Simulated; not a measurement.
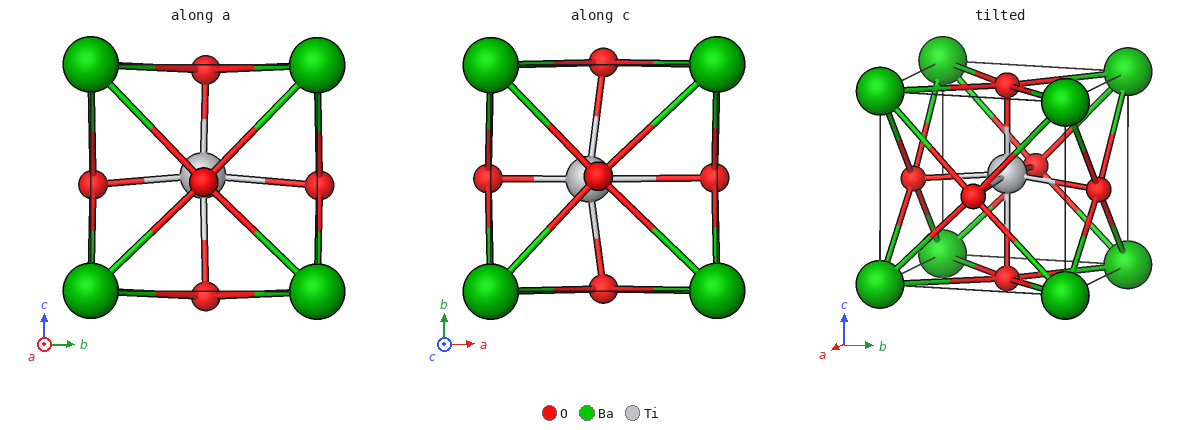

Shown here is a ball-and-stick view of the crystal, taken along the a axis, along the c axis and slightly off an axis. Thin lines show the unit cell, with boundary atoms drawn in all their periodic places.

Unit-cell dimensions: a = 4.024 Å, b = 4.024 Å, c = 4.024 Å, α = 90.21°, β = 90.21°, γ = 89.79°.

> Formula?

BaTiO3. The cell holds 1 Ba, 1 Ti, 3 O, counting shared atoms by their share.

> Describe the coordination of Ti.

Six O in a distorted octahedral arrangement at about 1.8 to 2.2 Å.

> What is the topology of the bonding, in broad terms?

The bonds build a three-dimensional framework.

> Name the symmetric structure of which this is a distorted version.

It is a distorted form of a primitive cubic structure, space group Pm-3m (No. 221) within 0.60 Å: cubic perovskite.

The model was built from a structure as deposited in the Crystallography Open Database. The cell was then strained or its atoms displaced on purpose. It was the input of a calculation with the program.

At this level of theory the cell isn't at rest (force components up to 1.1 eV/Å), so its distances can differ from those at equilibrium, the more so the softer the solid.

Time and hardware: the r2SCAN single point behind this (5 atoms in its input) took 18 s of wall time on one thread of Intel Xeon 6975P-C (Granite Rapids), with a peak memory of 0.6 GiB. Command: `dft run input.yaml --threads 1 --pin off --max-ram 2560MiB --backend cpu --events-out ev --progress --plain --runs-dir out`. The host was shared, and the program was a development build.
